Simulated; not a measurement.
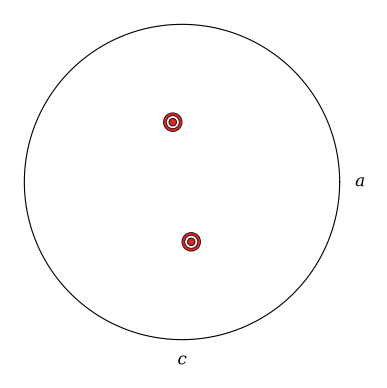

Stereographic projection: filled dots lie in the upper hemisphere, open rings in the lower. The b axis points at the viewer. The poles are all faces of one general form. Computed from the symmetry operations of a computed or model structure of composition Te2Mo.

Identify the point group and its elements.

Answer. 2/m (C2h), order 4, monoclinic system: one twofold axis, one mirror plane, an inversion centre.

Which physical properties does it allow?

Answer. It is centrosymmetric, so neither piezoelectric nor pyroelectric; it is not chiral.

Time and hardware: the PBEsol elastic-constant run behind this took 25 min of wall time on 2 threads of Intel Xeon 6975P-C (Granite Rapids). Shared host; development build.
